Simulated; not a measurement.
# NiSi: one change and its effect

System: NiSi (8 atoms in the cell).
Method of run A: Kohn-Sham DFT of a periodic cell, PBE, built-in PAW, spin-polarised.

The structure derives from an entry of the Crystallography Open Database. Text and figures count atoms from 1; the logs count them from 0 in places.

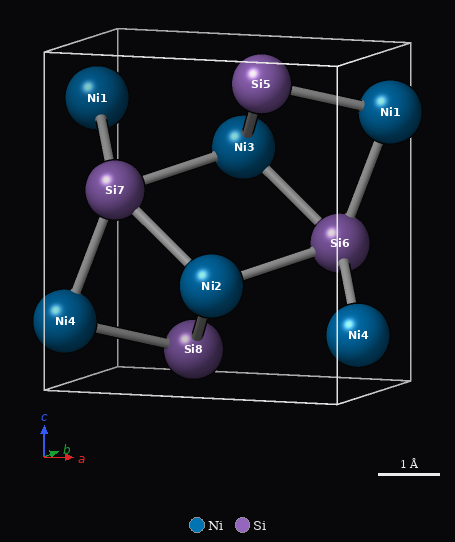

**Figure 1.** The structure as given in the input (ball-and-stick view of the cell of the calculation, seen slightly off an axis; atoms are numbered from 1 in the order of the input). An atom can appear more than once, as a periodic image.

## Input file, run A
```yaml
crystal:
  lattice:
    - [5.1731, 0.0, 0.0]
    - [0.0, 3.3381, 0.0]
    - [0.0, 0.0, 5.6049]
  atoms:
    - { symbol: Ni, position: [0.99221, 0.75, 0.81248], spin: 1.0 }
    - { symbol: Ni, position: [0.50779, 0.25, 0.31248], spin: 1.0 }
    - { symbol: Ni, position: [0.49221, 0.75, 0.68752], spin: 1.0 }
    - { symbol: Ni, position: [0.00779, 0.25, 0.18752], spin: 1.0 }
    - { symbol: Si, position: [0.67872, 0.25, 0.9175] }
    - { symbol: Si, position: [0.82128, 0.75, 0.4175] }
    - { symbol: Si, position: [0.17872, 0.25, 0.5825] }
    - { symbol: Si, position: [0.32128, 0.75, 0.0825] }
hamiltonian:
  xc: pbe
  pseudopotentials: { kind: paw }
magnetization:
  spin_polarized: true
kpoints:
  mp_grid: { grid: [5, 8, 5] }
scf:
  occupations: { method: fermi_dirac, width: 0.05 }
output:
  forces: true
  stress: true
  eigenvalues: true
relax:
  f_tol: 0.01
  max_steps: 40
  cell: { stress_tol: 0.05 }
```

Command:
```bash
dft run input.yaml --threads 4 --pin off --max-ram 11264MiB --backend cpu --events-out ev --progress --plain --runs-dir out
```

Hardware: 4 threads of Arm Neoverse V2, 24 GiB of memory available, shared host.

## Output, shortened to warnings, some set-up lines, iterations and results (run A)
```
WARN: the starting moments were not kept: the SCF closed with an absolute magnetisation of 3.0e-6 μB, where they sum to 4 μB in size (4 sites). That is at most 0.1 of that sum. Measured as dr2_m measures the in/out step, that magnetisation stands 2.2e-12 eV from none, at or under the dr2_threshold of 1.0e-7 eV: it is no larger than a step whose dr2_m would equal this threshold. The system may …
Basis set: ecut = 420 eV, 1905 PW (Γ), exchange–correlation on 72×48×80 points (8 copies of the dense FFT grid, shifted against one another)
Symmetry: 8 space group operations
k-points: 45 of 200
Initial density: superposition of atomic densities (chi_scale 0.1, normalization cell)
[...]
SCF iter   1: F=—  HF=-25899.944842 eV  |F-HF|=—  |Δ(HF+E_count)|=         —  Δρ=6.92e-2 (↑6.92e-2 ↓2.90e-2)  dr2=3.02e0  dr2_m=1.28e0  M=1.636 μB ∫|m|=2.596 μB  β_m=0.30  …
SCF iter   2: F=—  HF=-25899.502358 eV  |F-HF|=—  |Δ(HF+E_count)|=   4.42e-1  Δρ=5.58e-2 (↑2.68e-2 ↓5.58e-2)  dr2=1.58e0  dr2_m=1.27e0  M=1.247 μB ∫|m|=2.099 μB  β_m=0.38  …
SCF iter   3: F=—  HF=-25902.565011 eV  |F-HF|=—  |Δ(HF+E_count)|=    3.06e0  Δρ=4.74e-2 (↑2.62e-2 ↓4.74e-2)  dr2=1.15e0  dr2_m=1.07e0  M=0.908 μB ∫|m|=1.685 μB  β_m=0.19  …
SCF iter   4: F=—  HF=-25904.212128 eV  |F-HF|=—  |Δ(HF+E_count)|=    1.65e0  Δρ=3.52e-2 (↑2.69e-2 ↓3.52e-2)  dr2=5.86e-1  dr2_m=7.73e-1  M=0.680 μB ∫|m|=1.347 μB  β_m=0.32  …
SCF iter   5: F=—  HF=-25905.760317 eV  |F-HF|=—  |Δ(HF+E_count)|=    1.55e0  Δρ=2.39e-2 (↑2.39e-2 ↓1.01e-2)  dr2=2.65e-1  dr2_m=1.90e-1  M=0.338 μB ∫|m|=0.672 μB  β_m=0.88  …
[... 50 lines ...]
SCF iter   6: F=—  HF=-25906.168814 eV  |F-HF|=—  |Δ(HF+E_count)|=   1.59e-9  Δρ=2.83e-7 (↑2.82e-7 ↓2.83e-7)  dr2=2.93e-10  dr2_m=1.12e-16  M=-0.000 μB ∫|m|=0.000 μB  …
SCF iter   7: F=—  HF=-25906.168814 eV  |F-HF|=—  |Δ(HF+E_count)|=  1.09e-10  Δρ=6.56e-8 (↑6.55e-8 ↓6.56e-8)  dr2=6.66e-12  dr2_m=2.00e-17  M=-0.000 μB ∫|m|=0.000 μB  …
SCF iter   8: F=-25906.168814 eV  HF=-25906.168814 eV  |F-HF|=0.00e0  |Δ(HF+E_count)|=  2.18e-11  Δρ=1.71e-8 (↑1.71e-8 ↓1.71e-8)  dr2=1.29e-12  dr2_m=3.38e-19  M=0.000 μB …
SCF 6 converged in 8 iterations: F = -25906.168814 eV  dr2 = 1.29e-12
relax step   6: F+E_penalty+E_count = -25906.16881381 eV  Δ(F+E_penalty+E_count) = -3.285e-4 eV  max|allowed force component| = 1.115e-3 eV/Å  Δτ_max = 0.0000 Å  P = -0.008 …
basis re-selected at this cell: Δ(F+E_penalty+E_count) = -3.285e-4 eV, ΔP = +0.003 GPa vs the last step (what re-selecting the basis moved, of the pressure what is left beyond the Pulay correction that the steps carried, after the strain that the cell walked since its last selection, with what the …
SCF converged after 8 iterations
Magnetization: 0.0000 μB (44.0000 up, 44.0000 down)
Absolute magnetization: 0.0000 μB (∫|ρ↑−ρ↓|, with the PAW one-centre terms)
Spin contamination: 0.0000 ħ² per cell (⟨S²⟩ above its minimum at these occupations)
Per-site moments (μB) at R_I (Å): [(-4.4476782953898344e-11, 0.9428895011104526), (-4.4476672024717736e-11, 0.9428895011104521), (-4.4476885012011344e-11, 0.9428895011104521), (-4.4476515707252415e-11, 0.9428895011104531), (3.878080086575435e-11, 0.9428895011104531), (3.8780768402873566e-11, …
Free energy (F): -25906.168814 eV
Harris-Foulkes:  -25906.168814 eV  (|F-HF|=0.00e0)
Internal energy: -25906.156104 eV  (E = F + TS)
E sigma→0 (E₀):  -25906.162459 eV
Entropy (-TS):   -0.012709 eV (-1.589 meV/atom)
Fermi energy:    14.563598 eV
--- Per-component energies (eV) ---
  E_band       = -1315.586041
  E_kinetic    = 1308.966552
  E_local      = -17901.439183  (includes V_loc(G=0)·N_el)
  E_nonlocal   = 2636.058893
  E_hartree    = 7693.434792
  E_xc         = -568.810052
  E_vxc        = -636.475598  (∫ρ·V_xc dr)
  E_paw        = -8568.342570  (= ΣΔE_a)
  E_vpaw       = -2109.568192  (= ΣTr[D̂ρ^β])
  E_aug_tail   = 0.002093  (compensation charges beyond the density's cutoff)
  E_ewald      = -10506.026629
  E_smearing   = -0.012709  (= −TS)
  E_closure    = -0.000000  (closes the sum)
  Σ components = -25906.168814   (vs F -25906.168814, Δ=0.00e0)
--- Forces (eV/Å), atoms counted from 1 ---
  atom   1  Ni     0.00019218     0.00000000     0.00016672
  atom   2  Ni    -0.00019218    -0.00000000     0.00016672
  atom   3  Ni     0.00019218     0.00000000    -0.00016672
  atom   4  Ni    -0.00019218    -0.00000000    -0.00016672
  atom   5  Si     0.00111539    -0.00000000     0.00012380
  atom   6  Si    -0.00111539     0.00000000     0.00012380
  atom   7  Si     0.00111539     0.00000000    -0.00012380
  atom   8  Si    -0.00111539    -0.00000000    -0.00012380
[...]
```

The input of run B differs as follows (lines with − go, lines with + come):
```diff
+  dispersion: d4
```

How does run B compare with run A?

The total energies belong to different models, so their difference says nothing on which is more stable or more accurate. The volume per atom goes from 12.22 to 11.82 Å³. The SCF takes 50 iterations over all geometry steps against 48.

## Output, shortened to warnings, some set-up lines, iterations and results (run B)
```
WARN: the starting moments were not kept: the SCF closed with an absolute magnetisation of 3.0e-6 μB, where they sum to 4 μB in size (4 sites). That is at most 0.1 of that sum. Measured as dr2_m measures the in/out step, that magnetisation stands 2.2e-12 eV from none, at or under the dr2_threshold of 1.0e-7 eV: it is no larger than a step whose dr2_m would equal this threshold. The system may …
Basis set: ecut = 420 eV, 1905 PW (Γ), exchange–correlation on 72×48×80 points (8 copies of the dense FFT grid, shifted against one another)
Symmetry: 8 space group operations
k-points: 45 of 200
Initial density: superposition of atomic densities (chi_scale 0.1, normalization cell)
[...]
SCF iter   1: F=—  HF=-25903.738262 eV  |F-HF|=—  |Δ(HF+E_count)|=         —  Δρ=6.92e-2 (↑6.92e-2 ↓2.90e-2)  dr2=3.02e0  dr2_m=1.28e0  M=1.636 μB ∫|m|=2.596 μB  β_m=0.30  …
SCF iter   2: F=—  HF=-25903.295777 eV  |F-HF|=—  |Δ(HF+E_count)|=   4.42e-1  Δρ=5.58e-2 (↑2.68e-2 ↓5.58e-2)  dr2=1.58e0  dr2_m=1.27e0  M=1.247 μB ∫|m|=2.099 μB  β_m=0.38  …
SCF iter   3: F=—  HF=-25906.358431 eV  |F-HF|=—  |Δ(HF+E_count)|=    3.06e0  Δρ=4.74e-2 (↑2.62e-2 ↓4.74e-2)  dr2=1.15e0  dr2_m=1.07e0  M=0.908 μB ∫|m|=1.685 μB  β_m=0.19  …
SCF iter   4: F=—  HF=-25908.005548 eV  |F-HF|=—  |Δ(HF+E_count)|=    1.65e0  Δρ=3.52e-2 (↑2.69e-2 ↓3.52e-2)  dr2=5.86e-1  dr2_m=7.73e-1  M=0.680 μB ∫|m|=1.347 μB  β_m=0.32  …
SCF iter   5: F=—  HF=-25909.553737 eV  |F-HF|=—  |Δ(HF+E_count)|=    1.55e0  Δρ=2.39e-2 (↑2.39e-2 ↓1.01e-2)  dr2=2.65e-1  dr2_m=1.90e-1  M=0.338 μB ∫|m|=0.672 μB  β_m=0.88  …
[... 52 lines ...]
SCF iter   7: F=—  HF=-25909.983482 eV  |F-HF|=—  |Δ(HF+E_count)|=   4.61e-8  Δρ=9.25e-7 (↑9.25e-7 ↓9.24e-7)  dr2=2.17e-9  dr2_m=7.78e-16  M=0.000 μB ∫|m|=0.000 μB  β_m=0.88  …
SCF iter   8: F=—  HF=-25909.983477 eV  |F-HF|=—  |Δ(HF+E_count)|=   5.06e-6  Δρ=1.21e-7 (↑1.21e-7 ↓1.21e-7)  dr2=1.56e-11  dr2_m=3.83e-17  M=0.000 μB ∫|m|=0.000 μB  β_m=0.78 …
SCF iter   9: F=-25909.983477 eV  HF=-25909.983477 eV  |F-HF|=2.18e-11  |Δ(HF+E_count)|=  4.37e-11  Δρ=1.18e-7 (↑1.18e-7 ↓1.18e-7)  dr2=3.66e-11  dr2_m=1.53e-17  M=0.000 μB …
SCF 6 converged in 9 iterations: F = -25909.983477 eV  dr2 = 3.66e-11
relax step   6: F+E_penalty+E_count = -25909.98347736 eV  Δ(F+E_penalty+E_count) = +6.324e-4 eV  max|allowed force component| = 1.422e-3 eV/Å  Δτ_max = 0.0000 Å  P = -0.002 …
basis re-selected at this cell: Δ(F+E_penalty+E_count) = +6.324e-4 eV, ΔP = +0.002 GPa vs the last step (what re-selecting the basis moved, of the pressure what is left beyond the Pulay correction that the steps carried, after the strain that the cell walked since its last selection, with what the …
SCF converged after 9 iterations
Magnetization: 0.0000 μB (44.0000 up, 44.0000 down)
Absolute magnetization: 0.0000 μB (∫|ρ↑−ρ↓|, with the PAW one-centre terms)
Spin contamination: 0.0000 ħ² per cell (⟨S²⟩ above its minimum at these occupations)
Per-site moments (μB) at R_I (Å): [(2.749429779334322e-10, 0.9356096193769342), (2.749432194684748e-10, 0.9356096193769339), (2.7494302263562407e-10, 0.9356096193769342), (2.7494325512423783e-10, 0.9356096193769339), (3.629745752348042e-10, 0.9356096193769339), (3.6297435759302893e-10, …
Free energy (F): -25909.983477 eV
Harris-Foulkes:  -25909.983477 eV  (|F-HF|=2.18e-11)
Internal energy: -25909.971313 eV  (E = F + TS)
E sigma→0 (E₀):  -25909.977395 eV
Entropy (-TS):   -0.012165 eV (-1.521 meV/atom)
Fermi energy:    15.198591 eV
--- Per-component energies (eV) ---
  E_band       = -1270.855589
  E_kinetic    = 1314.705115
  E_local      = -17723.258985  (includes V_loc(G=0)·N_el)
  E_nonlocal   = 2635.240730
  E_hartree    = 7624.884205
  E_xc         = -571.416360
  E_vxc        = -639.959369  (∫ρ·V_xc dr)
  E_paw        = -8567.310815  (= ΣΔE_a)
  E_vpaw       = -2107.354700  (= ΣTr[D̂ρ^β])
  E_aug_tail   = 0.002239  (compensation charges beyond the density's cutoff)
  E_ewald      = -10618.947327
  E_disp       = -3.870114  (pairwise vdW)
  E_smearing   = -0.012165  (= −TS)
  E_closure    = 0.000000  (closes the sum)
  Σ components = -25909.983477   (vs F -25909.983477, Δ=0.00e0)
--- Forces (eV/Å), atoms counted from 1 ---
  atom   1  Ni     0.00017457    -0.00000000     0.00097604
  atom   2  Ni    -0.00017457    -0.00000000     0.00097604
  atom   3  Ni     0.00017457     0.00000000    -0.00097604
  atom   4  Ni    -0.00017457     0.00000000    -0.00097604
  atom   5  Si     0.00142182    -0.00000000    -0.00128519
  atom   6  Si    -0.00142182     0.00000000    -0.00128519
  atom   7  Si     0.00142182    -0.00000000     0.00128519
[...]
```

## The two runs side by side

| quantity | run A | run B |
| --- | --- | --- |
| outcome | converged | converged |
| free energy per atom (eV) | −3238.2711 | −3238.7479 |
| energy per atom, smearing taken to zero (eV) | −3238.2703 | −3238.7472 |
| gap on the mesh (eV) | 0.00 | 0.00 |
| net moment of the cell (μB) | 0.00 | 0.00 |
| absolute moment of the cell (μB) | 0.00 | 0.00 |
| pressure (GPa) | −0.01 | 0.00 |
| volume per atom (Å³) | 12.22 | 11.82 |
| largest force (eV/Å) | 0.001 | 0.002 |
| SCF iterations | 48 | 50 |
| irreducible k-points | 45 | 45 |
| wall time (shared host) | 59 s | 63 s |

For both runs: Warnings: starting moments were lost or changed.
